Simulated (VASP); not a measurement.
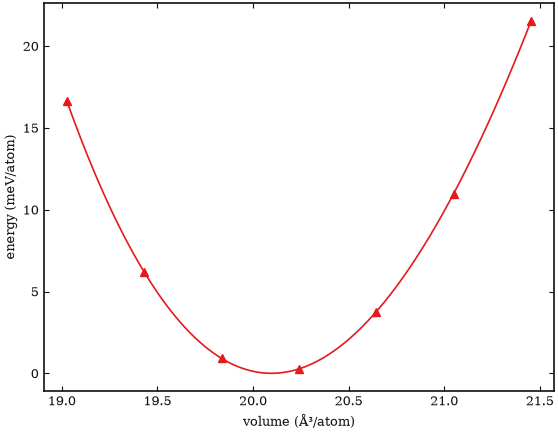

The plot gives the computed energy against volume.

How it was computed, with VASP 6.6.1: plane-wave DFT, no spin polarisation; energies at scaled volumes of the given cell, shape and fractions fixed, counted from the fit's minimum, third-order Birch-Murnaghan fit. Level: PBEsol.

Question: For which of these solids was it computed?
A. BeTe, F-43m (No. 216)
B. SnO, P4/nmm (No. 129)
C. GaP, F-43m (No. 216)
D. GaAs, F-43m (No. 216)

Answer: C, GaP: energy from 0.28 meV/atom to 21.54 meV/atom, V0 20.1 Å³/atom, B0 84.7 GPa. The others give: BeTe, energy from 0.00 meV/atom to 45.24 meV/atom, V0 22.1 Å³/atom, B0 60.3 GPa; GaAs, energy from 0.11 meV/atom to 23.27 meV/atom, V0 22.7 Å³/atom, B0 68.8 GPa; SnO, energy from 0.01 meV/atom to 19.95 meV/atom, V0 17.74 Å³/atom, B0 94.4 GPa.

For SnO, limits of the calculation: the atomic fractions, and in a volume scan the shape, are frozen while scaling, which makes layered, chain and framework solids too stiff.

Wall times with 2 to 4 atoms in the input: PBEsol single point (4 runs), 10 to 40 s each; PBEsol equation of state (27 runs), 9.5 s to 4.6 min each. They ran on one MPI rank of various Intel Xeon processors. The times give a sense of scale, and aren't a controlled comparison. The hosts were shared with other jobs.
